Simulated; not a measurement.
## Band-structure calculation, with input and output: InSe

System: InSe (4 atoms in the cell).
Method: DFT, PBEsol, all-electron LAPW, scalar-relativistic, no spin polarisation.

The structure derives from an entry of the Crystallography Open Database. It belongs to a series of runs on one base structure; here: equal xx and yy strain of +1 %. Figures and captions count atoms from 1; the log counts them from 0 in places.

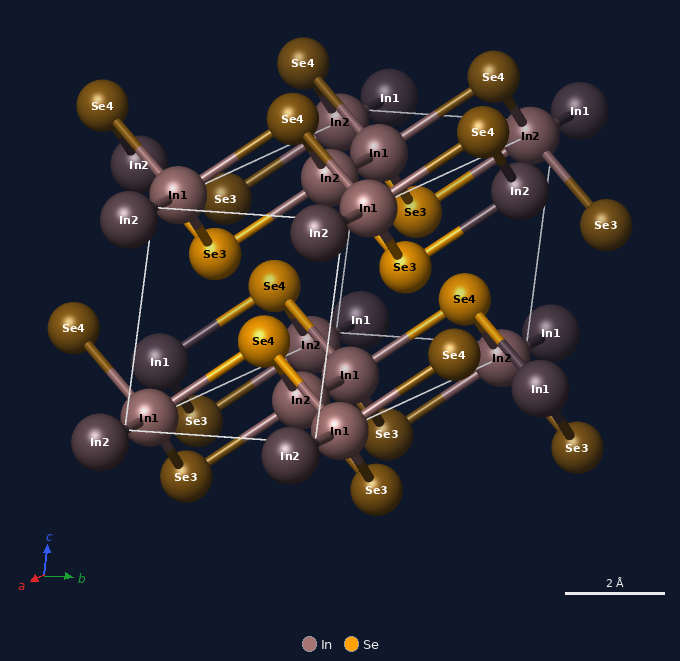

**Figure 1.** The structure (ball-and-stick view of the cell 2 times as large as that of the calculation, set on its symmetry axes, seen slightly off an axis; neighbours outside the cell are drawn fainter; atoms are numbered from 1 in the order of the input). An atom can appear more than once, as a periodic image. Near neighbours in the periodic cell (some may lie outside the picture): In has 1 In at 2.77 Å and 3 Se at 2.60 to 2.80 Å; Se has 3 In at 2.60 to 2.80 Å.

Key numbers:

```csv
quantity,value
outcome,converged
space group (tolerance 0.01 Å),C2/m (12)
electrons in bands,90
free energy,−452110.5184 eV
Fermi energy,10.361 eV
gap on the k-point mesh,0.82 eV
pressure,−1.32 GPa
largest force (length of the vector),0.652 eV/Å
hardware,"1 thread of Intel Xeon @ 2.50GHz (Skylake/Cascade Lake), 32 GiB of memory available, shared host"
wall time,2.5 min
peak memory,1.1 GiB
```

The input:
```yaml
crystal:
  lattice:
    - [5.9265817034, -2.07555, 0.0]
    - [5.9265817034, 2.07555, 0.0]
    - [-1.6154098532, 0.0, 4.3236564064]
  atoms:
    - { symbol: In, position: [0.884, 0.884, 0.005] }
    - { symbol: In, position: [0.116, 0.116, 0.995] }
    - { symbol: Se, position: [0.66, 0.66, 0.642] }
    - { symbol: Se, position: [0.34, 0.34, 0.358] }
kpoints:
  mp_grid: { grid: [7, 7, 6] }
  band_path:
    path:
      - [0.0, 0.0, 0.0]
      - [-0.2849419843, 0.2849419843, 0.0]
      - [-0.7150580157, -0.2849419843, 0.0]
      - [-0.5, -0.5, 0.0]
      - [0.0, 0.0, 0.0]
      - [-0.5, -0.5, 0.5]
      - [-0.7464640071, -0.2535359929, 0.5]
      - [-0.2535359929, 0.2535359929, 0.5]
      - [0.0, 0.0, 0.5]
    npoints: 5
scf:
  occupations: { method: fermi_dirac, width: 0.02 }
hamiltonian:
  xc: pbesol
  pseudopotentials: { kind: all_electron, lapw: { basis_error: 0.0005 } }
output:
  forces: true
  stress: true
  eigenvalues: true
```

Launched with:
```bash
dft run input.yaml --threads 1 --pin off --max-ram 6144MiB --backend cpu --events-out ev --progress --plain --runs-dir out
```

Log:
```
LAPW: plane waves up to 8.960 Å⁻¹, error target 5.0e-4 eV per atom; small_component_spin mean_spin; Se in spheres of 1.252 Å, 24 of its electrons in bands, Dirac shells []; In in spheres of 1.345 Å, 21 of its electrons in bands, Dirac shells [] (how accurate: hamiltonian.pseudopotentials.lapw.basis_error, Limitations)
Engine: dft, x86_64-unknown-linux-gnu
Pseudopotentials: kind: all_electron
Pseudopotential: In, LAPW, valence charge 21, lapw/all_electron/scalar/gaussian/In, Koelling and Harmon's equation, gaussian nucleus
Pseudopotential: Se, LAPW, valence charge 24, lapw/all_electron/scalar/gaussian/Se, Koelling and Harmon's equation, gaussian nucleus
Functional definition: PBEsol
  exchange = pbesol_x
  correlation = pbesol_c
Crystal: 4 atoms, lattice volume = 106.370 Å³
Basis set: ecut = 305.8413802605372 eV, 1287 PW (Γ), FFT grids on a1−a2, a2, a3, exchange–correlation at level 2
Bands: 54, of which v1, the nominal top of the filled ones, is band 45 counted from 1 (44 counted from 0)
Symmetry: 4 space group operations
Space group: C2/m (ITA 12), of the structure as read, at distance tolerance 4.7e-5 Å
k-points: 88 of 294
Non-local potential: In, projectors of the file, none
Non-local potential: Se, projectors of the file, none
Initial density: superposition of atomic densities (chi_scale 0.1, normalization cell, long waves kept (reshape's long-wave potential 0.05 eV rms))
Initial wavefunctions: plane waves of lowest kinetic energy (no species holds an atomic orbital)
Functional: x = pbesol(κ = 0.804, μ = 0.12345679012345678), c = pbesol(β = 0.046)
iter 1 solved again at ethr=1.58e-3 eV; its pass at ethr=1.00e-1 eV (dr2=1.43e0 eV) is discarded
SCF iter   1: F=—  HF=-452111.001894 eV  |F-HF|=—  |Δ(HF+E_count)|=         —  Δρ=2.61e-2  dr2=1.43e0  ethr=1.58e-3  ⟨swp⟩=2.0  Hψ=29923  notcnv=0
preconditioner: auto → Resta (q_TF=auto, 2.653 Å⁻¹)  ε∞=3.3  [insulator: Δε(μ)=1.100 eV  Ē_g=14.779 eV  σ=0.020 eV  W_gap=1.00  n_scr=32 (ndim 8)  ℏωp=22.2 eV  f_vac=0.054  D(μ)=0.00/eV (n_scr^D=0)  ε∞_Penn≈3.3]
SCF iter   2: F=—  HF=-452110.565895 eV  |F-HF|=—  |Δ(HF+E_count)|=   4.36e-1  Δρ=1.21e-2  dr2=2.25e-1  ethr=1.58e-3  ⟨swp⟩=2.3  Hψ=14542  notcnv=0
SCF iter   3: F=—  HF=-452110.523888 eV  |F-HF|=—  |Δ(HF+E_count)|=   4.20e-2  Δρ=5.68e-3  dr2=4.86e-2  ethr=2.50e-4  ⟨swp⟩=2.0  Hψ=14517  notcnv=0  defer=1
iter 4 solved again at ethr=2.04e-6 eV; its pass at ethr=5.40e-5 eV (dr2=1.83e-3 eV) is discarded
SCF iter   4: F=—  HF=-452110.519289 eV  |F-HF|=—  |Δ(HF+E_count)|=         —  Δρ=1.27e-3  dr2=1.83e-3  ethr=2.04e-6  ⟨swp⟩=2.0  Hψ=24200  notcnv=0
the basis was enlarged: its passes take 762.0 KiB over the memory plan, 1 of 1 planned eigensolver slots
SCF iter   5: F=—  HF=-452110.518306 eV  |F-HF|=—  |Δ(HF+E_count)|=   9.83e-4  Δρ=3.03e-4  dr2=1.03e-4  ethr=2.03e-6  ⟨swp⟩=2.0  Hψ=13749  notcnv=0
SCF iter   6: F=—  HF=-452110.518403 eV  |F-HF|=—  |Δ(HF+E_count)|=   9.65e-5  Δρ=7.68e-5  dr2=6.85e-6  ethr=1.14e-7  ⟨swp⟩=3.0  Hψ=14282  notcnv=0
SCF iter   7: F=—  HF=-452110.518405 eV  |F-HF|=—  |Δ(HF+E_count)|=   1.96e-6  Δρ=3.95e-5  dr2=2.15e-6  ethr=7.62e-9  ⟨swp⟩=3.0  Hψ=14052  notcnv=0
SCF iter   8: F=—  HF=-452110.518407 eV  |F-HF|=—  |Δ(HF+E_count)|=   1.68e-6  Δρ=1.26e-5  dr2=2.31e-7  ethr=2.39e-9  ⟨swp⟩=3.0  Hψ=14297  notcnv=0
SCF iter   9: F=-452110.518407 eV  HF=-452110.518407 eV  |F-HF|=4.25e-9  |Δ(HF+E_count)|=   2.18e-7  Δρ=3.76e-6  dr2=2.33e-8  ethr=2.57e-10  ⟨swp⟩=3.0  Hψ=14301  notcnv=0
SCF 1 converged in 9 iterations: F = -452110.518407 eV  dr2 = 2.33e-8
NSCF: frozen V_eff on 41 k-points
SCF converged after 9 iterations
Free energy (F): -452110.518407 eV
Harris-Foulkes:  -452110.518407 eV  (|F-HF|=4.25e-9)
Internal energy: -452110.518407 eV  (E = F + TS)
E sigma→0 (E₀):  -452110.518407 eV
Fermi energy:    10.360887 eV
--- Per-component energies (eV) ---
  E_band       = -4352.513182
  E_kinetic    = 471074.787970
  E_xc         = -13259.129087
  E_electrostatic = -909926.177290  (all electrons and nuclei)
  E_smearing   = -0.000000  (= −TS)
  E_closure    = 0.000000  (closes the sum)
  E_atoms      = -452095.124779  (free atoms, spherical and without spin; not in F)
  Σ components = -452110.518407   (vs F -452110.518407, Δ=0.00e0)
  Basis errors (estimates in eV, not in F): energy 2.3e-4 per atom: plane waves 2.1e-4 (1.2e-4 summed), levels above the bands 3.0e-170, relativity 8.0e-9, radial functions 1.8e-5, core shells 4.3e-7; eigenvalues (radial functions only) 4.1e-7; not estimated: angular momenta, meshes, grids; target (lapw.basis_error) 5.0e-4; muffin-tin radii Se 1.252 Å, In 1.345 Å
--- Forces (eV/Å), atoms counted from 1 ---
  atom   1  In    -0.21998656     0.00000000     0.48122571
  atom   2  In     0.21998656    -0.00000000    -0.48122571
  atom   3  Se    -0.64835209     0.00000000     0.06720829
  atom   4  Se     0.64835209     0.00000000    -0.06720829
  max |Σ_I F_I| component: 5.55e-17 eV/Å
--- Stress (GPa, compression-positive) ---
        0.107664       0.000000       2.020194
        0.000000      -2.563158       0.000000
        2.020194       0.000000      -1.492871
  P = ⅓ Tr σ = -1.3161 GPa (-13.161 kbar)
--- Band table (eV; the first three rows and the last of 88) ---
  k-point 0: bands = ["-197.0916", "-197.0916", "-136.7820", "-136.7820", "-136.7473", "-136.7473", "-136.7383", "-136.7383", "-105.0394", "-105.0376", "-63.5812", "-63.5804", "-63.5796", "-63.5792", "-63.5455", "-63.5195", "-37.2106", "-37.2102", "-37.2013", "-37.2008", "-37.1959", "-37.1955", "-37.1695", "-37.1690", "-37.1672", "-37.1670", "-4.6327", "-4.5945", "-4.3068", "-4.2861", "-4.2463", "-4.2433", "-4.2223", "-4.1523", "-4.1369", "-3.9955", "-3.3905", "-1.4735", "5.3241", "5.9558", "5.9676", "7.2474", "7.7039", "8.2769", "8.8319", "12.6156", "13.4287", "14.2392", "14.5100", "15.1966", "15.2465", "16.9169", "18.5533", "19.6421"]
  k-point 1: bands = ["-197.0916", "-197.0916", "-136.7820", "-136.7820", "-136.7473", "-136.7473", "-136.7383", "-136.7383", "-105.0394", "-105.0376", "-63.5812", "-63.5804", "-63.5796", "-63.5792", "-63.5455", "-63.5195", "-37.2106", "-37.2102", "-37.2013", "-37.2008", "-37.1958", "-37.1955", "-37.1695", "-37.1690", "-37.1671", "-37.1670", "-4.6358", "-4.5957", "-4.3077", "-4.2798", "-4.2468", "-4.2462", "-4.2236", "-4.1464", "-4.1364", "-3.9955", "-3.2634", "-1.5961", "4.7518", "5.6059", "6.2206", "7.7339", "7.8163", "8.8947", "8.9402", "12.2996", "12.4467", "13.9839", "14.4048", "15.4359", "16.3061", "16.8633", "17.7755", "18.9139"]
  k-point 2: bands = ["-197.0916", "-197.0916", "-136.7820", "-136.7820", "-136.7473", "-136.7473", "-136.7383", "-136.7383", "-105.0394", "-105.0376", "-63.5812", "-63.5804", "-63.5796", "-63.5792", "-63.5455", "-63.5195", "-37.2107", "-37.2102", "-37.2013", "-37.2009", "-37.1958", "-37.1956", "-37.1694", "-37.1691", "-37.1671", "-37.1670", "-4.6396", "-4.5987", "-4.3096", "-4.2702", "-4.2527", "-4.2437", "-4.2268", "-4.1371", "-4.1355", "-3.9943", "-2.9145", "-1.9348", "4.0307", "5.0277", "6.9910", "8.1196", "8.5483", "8.9353", "9.5371", "11.4128", "11.7587", "13.3763", "14.3525", "15.9250", "16.2133", "16.5210", "17.6717", "18.9058"]
  k-point 87: bands = ["-197.0916", "-197.0916", "-136.7820", "-136.7820", "-136.7473", "-136.7473", "-136.7383", "-136.7383", "-105.0394", "-105.0376", "-63.5813", "-63.5804", "-63.5796", "-63.5791", "-63.5451", "-63.5198", "-37.2108", "-37.2100", "-37.2014", "-37.2008", "-37.1958", "-37.1955", "-37.1693", "-37.1692", "-37.1671", "-37.1670", "-4.6829", "-4.4311", "-4.4159", "-4.3647", "-4.2985", "-4.2218", "-4.2175", "-4.1843", "-4.0699", "-3.9743", "-2.6112", "-1.9570", "3.7680", "4.6928", "7.0146", "7.4558", "8.6433", "8.7356", "9.6973", "11.6838", "13.0478", "13.1180", "14.2722", "15.5137", "16.1268", "16.7543", "17.6917", "18.5980"]
```

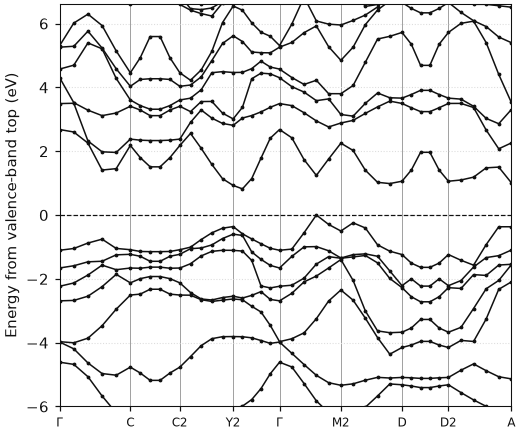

**Figure 2.** Band structure along Γ–C–C2–Y2–Γ–M2–D–D2–A, with energies from the valence-band top. There is a gap of 0.82 eV on this path, indirect, from between Γ and M2 to between Y2 and Γ.

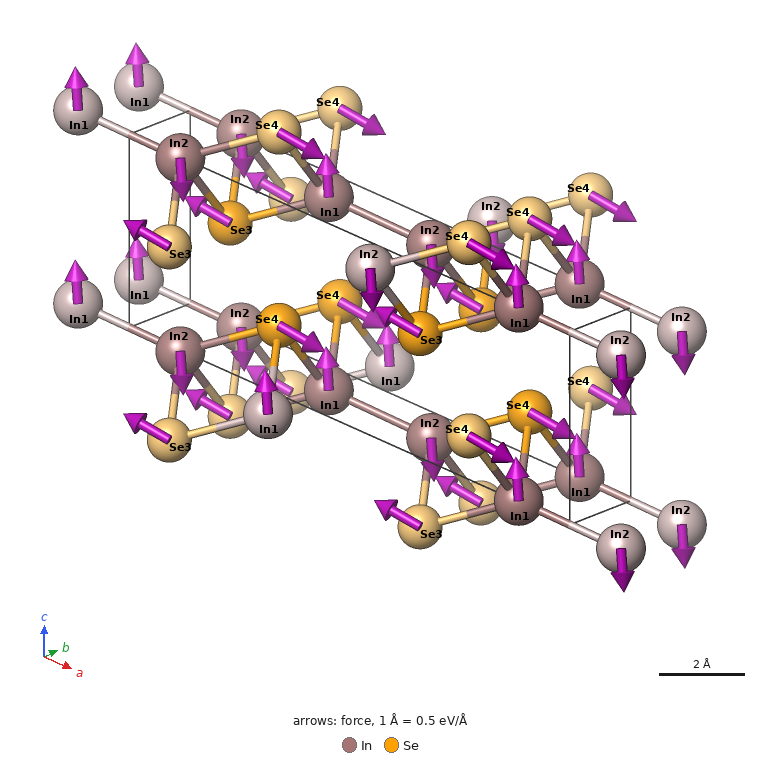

**Figure 3.** Forces on the atoms as pink arrows (ball-and-stick view of the cell 2 times as large as that of the calculation, set on its symmetry axes, seen slightly off an axis; neighbours outside the cell are drawn fainter; atoms are numbered from 1 in the order of the input). The largest act on Se3, Se4 (0.65 eV/Å); In1, In2 (0.53 eV/Å). The geometry is not a stationary point of this energy.
